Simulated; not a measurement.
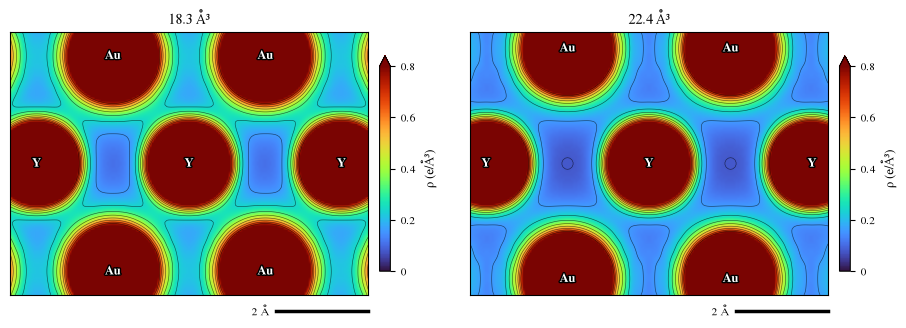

YAu. The valence pseudo-density of cells scaled evenly to different volumes (given per atom above each panel), on the (011) plane of each (indices in the axes of the cell below), at one length scale and on one colour scale.

Theory: DFT PBEsol, scalar-relativistic, plane waves, PAW.

Core electrons are frozen (PAW), and the valence fields are smoothed inside the atomic spheres.

The largest cell:

```
Y Au
1.0
     3.54970    0.00000    0.00000
     0.00000    3.54970    0.00000
     0.00000    0.00000    3.54970
Y Au
1 1
Direct
  0.50000 0.50000 0.50000
  0.00000 0.00000 0.00000
```

| volume (Å³/atom) | Y–Au contact in the plane (Å) | ρ at its midpoint (e/Å³) | pressure (GPa) | 
| --- | --- | --- | --- |
| 18.29 | 2.875 | 0.279 | 30.0 | 
| 20.84 | 3.003 | ? | ? | 
| 22.36 | 3.074 | 0.203 | 0.0 | 

Question: What values belong in the row with question marks?

Answer: Over the known rows ln ρ falls by 1.60 per Å of Y–Au distance (the line through the two), which gives 0.227 e/Å³ at 3.003 Å; the calculation gives 0.227 e/Å³. For the pressure, a straight line in volume between the neighbouring rows gives 11.2 GPa; the calculation gives 8.0, lower because pressure rises ever faster on compression.

Timing: 3 timed runs behind this (inputs of 2 atoms) took 7.2 to 12 s of wall time each, on one thread of Arm Neoverse V2 or Intel Xeon 6975P-C (Granite Rapids). Among them: PBEsol cell relaxation, 12 s. The hosts were shared with other jobs. The program was a development build.
